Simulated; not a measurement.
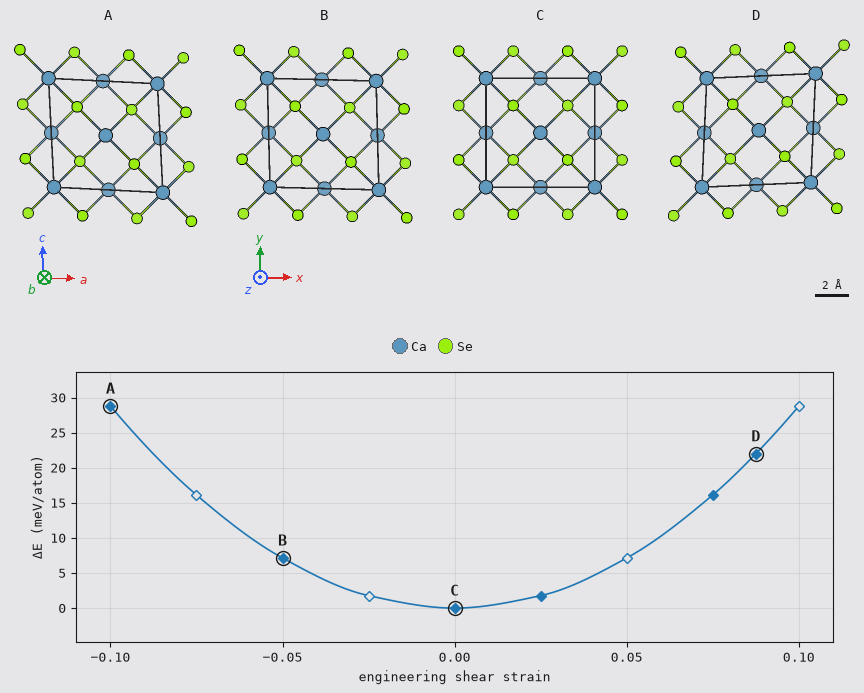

A scan of crystalline CaSe (F-43m): the cell is strained in shear in the xy plane, with the atoms kept at their fractional coordinates. x, y and z are the Cartesian axes of the input. The lettered frames are marked on the plot. Hollow markers are points alike by symmetry, not computed again. Style: ball-and-stick. Shown: the conventional cell (4 times the calculation's cell), along the b axis. Lengths and directions refer to the drawn axes.

Level of theory: DFT PBE, scalar-relativistic, plane waves, PAW. Settings: plane-wave cutoff 420 eV; k-point mesh 6 × 6 × 6; occupations gaussian; smearing width 0.05 eV; no spin polarisation. Energies (free energies at the smearing named) are counted from the cell as listed in its source, which wasn't relaxed.

Describe the profile.

Answer. Of the computed points the lowest is at the strain 0.00, 0.0 meV/atom. The end points stand at 28.8 meV/atom (−0.10) and 28.8 meV/atom (0.10). The distortion takes the space group from F-43m to Imm2. At the strain −0.10 the cell of the drawing goes a 6.600 → 6.608 Å, c 6.600 → 6.608 Å, β 90.0° → 95.7°.

Time and hardware: 6 of the runs behind this (PBE single point; inputs of 2 atoms) needed 2.2 to 7.7 s of wall time each (median 5.8 s), on one thread (processor not recorded). Launch command: `dft run input.yaml --threads 1 --pin off --max-ram 1228MiB --backend cpu --events-out ev --progress --plain --runs-dir out`. The program was a development build.
